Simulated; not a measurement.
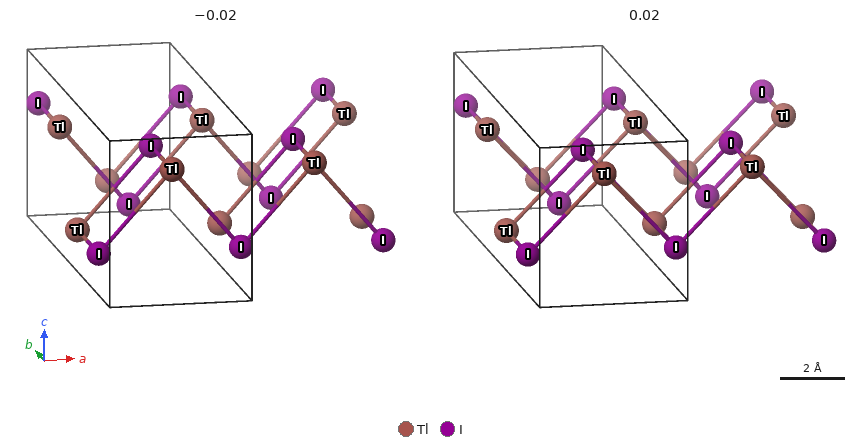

Crystalline TlI (set up in Cmcm), under biaxial strain in the a–b plane (c and atoms relaxed), with energies (extrapolated to zero smearing) counted from the relaxed crystal, which is the row at zero. The picture shows the first and the last member. A ball-and-stick model of the cell of the calculation, repeated 2 × 1 × 1 with one cell outlined, seen slightly off an axis.

Computed with an electronic-structure code: DFT r2SCAN, scalar-relativistic, plane waves, PAW. Set-up: plane-wave cutoff 500 eV; k-point mesh 6 × 2 × 4; occupations gaussian; smearing width 0.02 eV; no spin polarisation; force threshold 0.008 eV/Å.

```
strain  energy (meV/atom)  a (Å)   b (Å)  c (Å)
 −0.02               2.32  4.571  12.825  5.382
 −0.01               0.65  4.618  12.956  5.322
   0.0               0.00  4.664  13.087  5.263
  0.01                  ?      ?       ?      ?
  0.02               1.27  4.758  13.349  5.157
```

Fill in the missing row.

A parabola through three neighbouring rows (−0.01, 0.0, 0.02) gives, with Lagrange weights, (−0.3333)(0.65) + (1.0000)(0.00) + (0.3333)(1.27) = 0.21 meV/atom. The calculation gives 0.25 meV/atom (a = 4.711 Å, b = 13.218 Å, c = 5.207 Å). The estimate is 0.04 meV/atom too low. From the first member to the last: I–Tl 3.326 → 3.351 Å, I–Tl 3.548 → 3.526 Å.

The whole series:

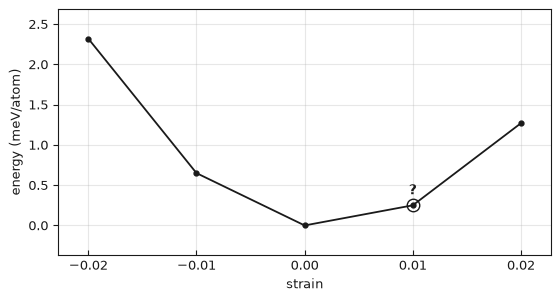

Each member starts from this one structure; whether another phase lies lower wasn't checked.

Limits of the set-up: layers or molecules are held without a dispersion correction, so any spacing between them is unreliable.

Wall times with 8 atoms in the input, where recorded: r2SCAN single point, 40 s; r2SCAN cell relaxation (4 runs), 2.9 to 4 min each. They ran on one thread of Intel Xeon Platinum 8375C (Ice Lake). Launch command: `dft run input.yaml --threads 1 --pin off --max-ram 2560MiB --backend cpu --events-out ev --progress --plain --runs-dir out`. Each time covers all that its run computed. The hosts were shared with other jobs. The program was a development build.
